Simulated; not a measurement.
The calculation's input:

```
crystal:
  lattice:
    - [5.1747506144, -1.846669092, 0.0072719529]
    - [5.1747506144, 1.846669092, 0.0072719529]
    - [-4.2661465288, 0.0, 7.2174810496]
  atoms:
    - { symbol: Sb, position: [0.1483157505, 0.1483157505, 0.534782406] }
    - { symbol: Sb, position: [0.8516842495, 0.8516842495, 0.465217594] }
    - { symbol: Sb, position: [0.4049736697, 0.4049736697, 0.1124003452] }
    - { symbol: Sb, position: [0.5950263303, 0.5950263303, 0.8875996548] }
    - { symbol: Ta, position: [0.8542464792, 0.8542464792, 0.8228202773] }
    - { symbol: Ta, position: [0.1503187238, 0.1503187238, 0.1882547229] }
basis:
  ecutwfc: 420
  ecutrho_ratio: 4
kpoints:
  mp_grid: { grid: [8, 8, 4] }
hamiltonian:
  xc: pbe
scf:
  occupations: { method: gaussian, width: 0.05 }
output:
  forces: true
  stress: true
  eigenvalues: true
  write_density: true
  write_potential: true
  elf: true
  volumetric_format: npy
```

Run with:

```sh
dft run input.yaml --threads 4 --pin off --max-ram 7168MiB --backend cpu --events-out ev --progress --plain --runs-dir out
```

Below, planes, directions and counts refer to the conventional cell (a = 10.35 Å, b = 3.69 Å, c = 8.38 Å, α = 90.00°, β = 120.51°, γ = 90.00°).

Space group Cm; a cell that goes back to a database of computed crystals (as listed there, or changed since), not necessarily the ambient phase; started from the TaSb2 prototype, which need not be the ambient phase; changed on purpose from its base cell (atom 5 (Ta) moved 0.08 A along z); not relaxed (largest force 1.1 eV/Å).

These are results of DFT PBE, scalar-relativistic, plane waves, PAW, not measurements.

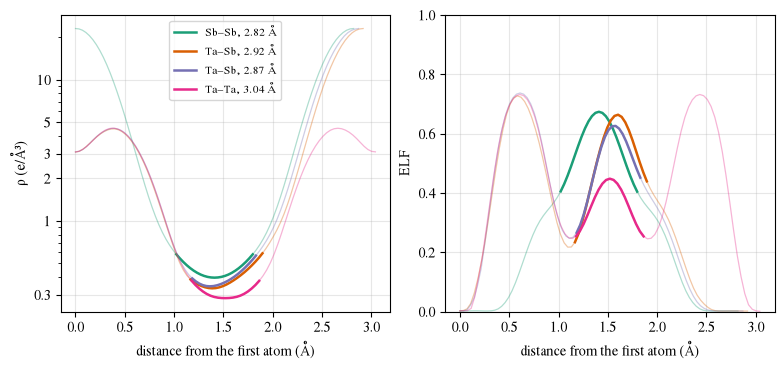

TaSb₂. Valence electron density and electron localisation function along straight lines between neighbouring atoms. Thin, pale parts lie inside the atomic spheres.

Core electrons are frozen (PAW), and the valence fields are smoothed inside the atomic spheres.

Compare the contacts.

Sb–Sb (2.82 Å): the density is about 0.4 e/Å³ at the midpoint; the ELF peaks at about 0.65 between the atoms.
Ta–Sb (2.92 Å): ρ at the midpoint is about 0.34 e/Å³; the ELF peaks at about 0.65 between the atoms.
Ta–Sb (2.87 Å): the density is about 0.35 e/Å³ at the midpoint; the ELF peaks at about 0.65 between the atoms.
Ta–Ta (3.04 Å): ρ at the midpoint is about 0.28 e/Å³; the ELF is about 0.45 at the midpoint.

The PBE single point behind this (6 atoms in its input) needed 12 s (wall time) on 4 threads of Arm Neoverse V2, with a peak memory of 0.73 GiB. The host was shared, so the time is rough. The program was a development build.
